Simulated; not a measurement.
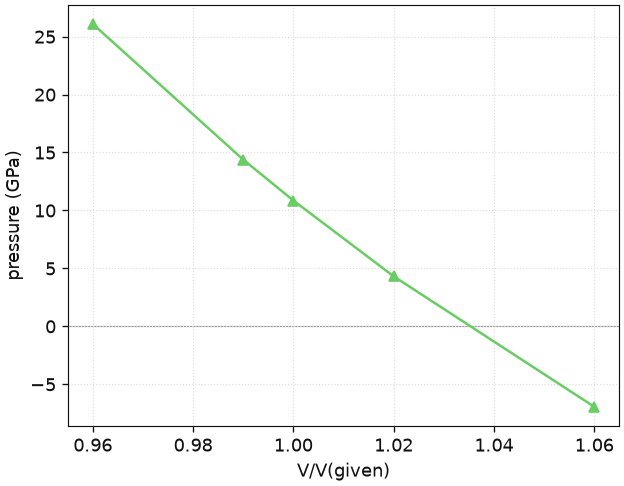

The plot gives the computed pressure against V/V(given).

Method: periodic Kohn-Sham DFT of a crystal at fixed atoms, scaled to the stated factor times the given cell; pressure positive in compression, energy less spherical unpolarised free atoms. Level: PBE.

### For which of these solids was it computed?
A. ZrS₂, P-3m1 (No. 164), 22.3 Å³/atom
B. ZnO, P6_3mc (No. 186), 11.9 Å³/atom
C. SiO₂, P4_2/mnm (No. 136), 7.8 Å³/atom
D. CuCl, F-43m (No. 216), 19.9 Å³/atom

C, SiO₂: pressure from −7.0 GPa to 26.1 GPa. The others give: ZnO, pressure from −2.9 GPa to 11.5 GPa; CuCl, pressure from −2.338 GPa to 3.710 GPa; ZrS₂, pressure from −2.364 GPa to 7.580 GPa.

For SiO₂, limits of the calculation: the atomic fractions, and in a volume scan the shape, are frozen while scaling, which makes layered, chain and framework solids too stiff.

For ZnO, limits of the calculation: the atomic fractions, and in a volume scan the shape, are frozen while scaling, which makes layered, chain and framework solids too stiff.

For ZrS₂, limits of the calculation: the atomic fractions, and in a volume scan the shape, are frozen while scaling, which makes layered, chain and framework solids too stiff.

Timing: 23 timed runs behind this (inputs of 2 to 6 atoms) took 1.8 to 26 s of wall time each (median 10 s), on 1 to 2 threads of various Arm Neoverse and Intel Xeon processors. Launch command of the longest: `dft run input.yaml --threads 2 --pin off --max-ram 6144MiB --backend cpu --events-out ev --progress --plain --runs-dir out`. The hosts were shared, and the program was a development build.
